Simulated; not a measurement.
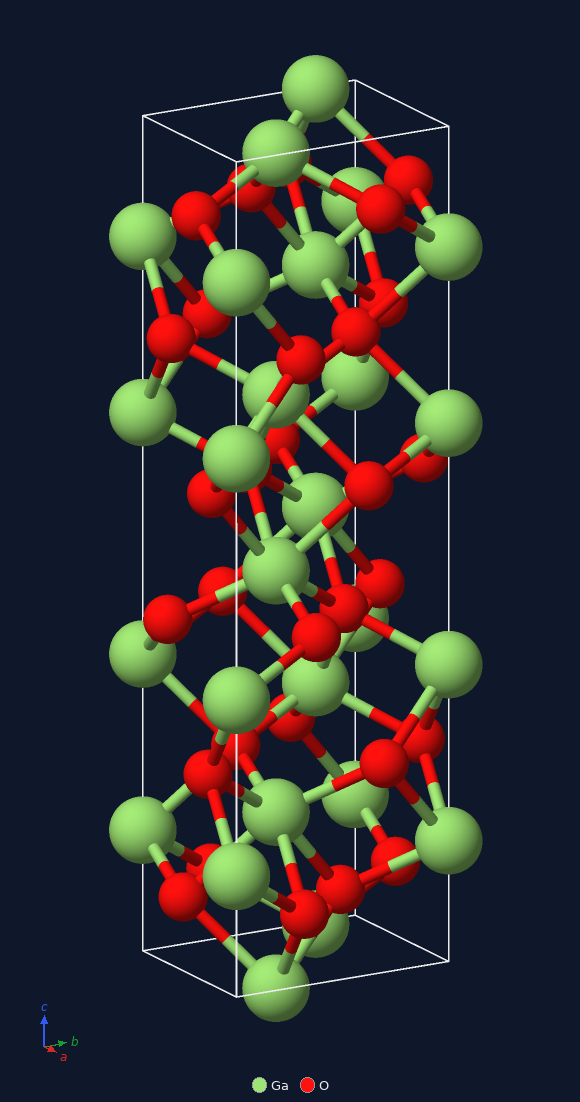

Ball-and-stick representation of a periodic structure, projected slightly off an axis. The box is the conventional unit cell; atoms on or close to its faces, edges and corners are drawn wherever they repeat.

Ga₂O₃, corundum, space group R-3c (No. 167), a = 4.985 Å, b = 4.985 Å, c = 13.442 Å, α = 90.00°, β = 90.00°, γ = 120.00°. The model was built from a structure listed in the Materials Project. Earlier steps of the study, as a rule a relaxation of our own, may have changed the cell and positions, so they can lie some per cent off the listed ones. The program was used for an electronic-structure calculation on it.

This one geometry was computed with an electronic-structure code (DFT, plane waves, PAW) at five levels of theory: HSE06, PBE0, PBE, r2SCAN and PBE with spin-orbit coupling. It was relaxed beforehand with r2SCAN.

Q: Which level gives the highest pressure at this volume, and what does that say about its equilibrium volume?

A: Highest: PBE (9.4 GPa) and PBE with spin-orbit coupling (9.4 GPa), which points to the largest equilibrium volume. Lowest, with the smallest volume: HSE06 (-0.3 GPa), PBE0 (-0.5 GPa) and r2SCAN (0.0 GPa). Levels within 0.5 GPa of each other can't be told apart.

Q: How does the band gap change with the level of theory?

A: PBE: a gap of 2.85 eV, indirect; PBE with spin-orbit coupling: a gap of 2.85 eV, indirect; r2SCAN: a gap of 3.55 eV, indirect; HSE06: a gap of 4.62 eV, indirect; PBE0: a gap of 5.34 eV, indirect.

Q: Collect the results in a table.

A:
| level | cutoff (eV) | k-mesh of the run's cell | gap (eV) | pressure (GPa) |
| --- | --- | --- | --- | --- |
| HSE06 | 420 | 4×4×4 | 4.62 | -0.3 |
| PBE0 | 420 | 4×4×4 | 5.34 | -0.5 |
| PBE | 420 | 6×6×6 | 2.85 | 9.4 |
| r2SCAN | 500 | 6×6×6 | 3.55 | 0.0 |
| PBE with spin-orbit coupling | 420 | 6×6×6 | 2.85 | 9.4 |

Gaps are taken on the k-mesh, the band path or extra points of each run.

Timing: 5 timed runs behind this (inputs of 10 atoms) took 9.6 s to 4.5 min of wall time each (median 57 s), on 4 threads of Intel Xeon at 2.5 GHz (Skylake/Cascade Lake). For example: PBE band structure, 9.6 s; r2SCAN single point, 14 s; HSE06 single point, 4.1 min; PBE0 single point, 4.5 min. Launch command: `dft run input.yaml --threads 4 --pin off --max-ram 6451MiB --backend cpu --events-out ev --progress --plain --runs-dir out`. The times give a sense of scale, and aren't a controlled comparison. The hosts were shared with other jobs. The program was a development build.
